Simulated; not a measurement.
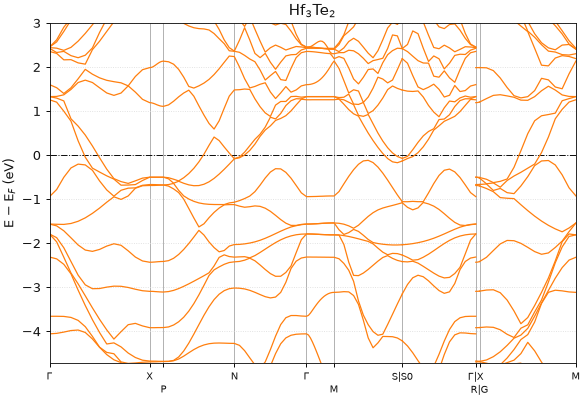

Band structure. Energies are counted from the Fermi level.

> What lattice type does the k path imply?

A body-centred tetragonal lattice: the path Γ–X–P–N–Γ–M–S|S0–Γ|X–R|G–M runs through the special points of its Brillouin zone.

Calculation on Hf3Te2, space group I4/mmm (No. 139), 5 atoms in the cell.

DFT r2SCAN, scalar-relativistic, plane waves, PAW, no spin polarisation, 14×14×14 k mesh, 500 eV cutoff.

> Is there a gap at the Fermi level?

A metal: 2 bands cross the Fermi level along this path.

> Which levels at P lie nearest to the Fermi level?

At P the nearest levels lie 0.50 eV below and 1.11 eV above the Fermi level.

Spin-orbit coupling is left out, which matters for Hf.

Timing: the r2SCAN single point behind this (5 atoms in its input) took 6 min (wall time) on one thread of Intel Xeon 6975P-C (Granite Rapids), with a peak memory of 2 GiB. The host was shared, so the time is rough. The program was a development build.
